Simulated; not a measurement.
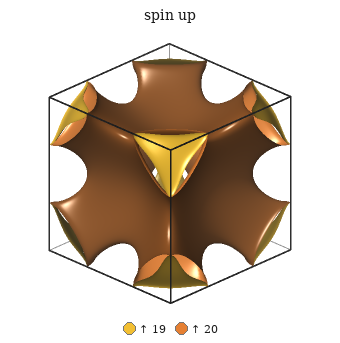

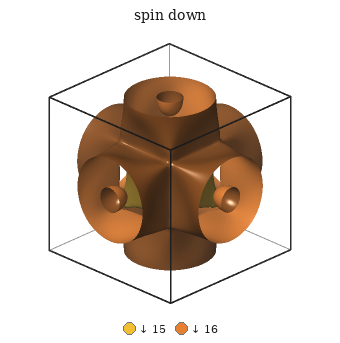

Spin-resolved Fermi surfaces of MnHg (space group Pm-3m, No. 221); the net moment is 3.9 μB per cell, and spin up is the majority channel.

Level of theory: DFT PBE, scalar-relativistic, plane waves, PAW; levels and slopes on a dense k mesh at the converged density. Collinear spin polarisation. The levels come from a k mesh of 34×34×34 points. Unrelaxed database geometry.

**What is the spin polarisation of the states at the Fermi level?**

Spin up has two and spin down two bands crossing, with 0.32 and 1.3 states/eV per cell, so (N↑ − N↓)/(N↑ + N↓) = −0.60.

The run ends with a net moment of 3.9 μB a cell, the order reached from its starting moments, not necessarily the lowest. Spin-orbit coupling is left out; with Hg it can split, shift or remove sheets. Necks and pockets thinner than about two mesh steps aren't resolved, so separate pockets may in truth be joined.

Run time: the run behind this (2 atoms in its input) took 57 s of wall time on one thread of Intel Xeon Platinum 8488C (Sapphire Rapids), with a peak memory of 1.1 GiB. The host was shared, so the time is rough. The program was a development build.
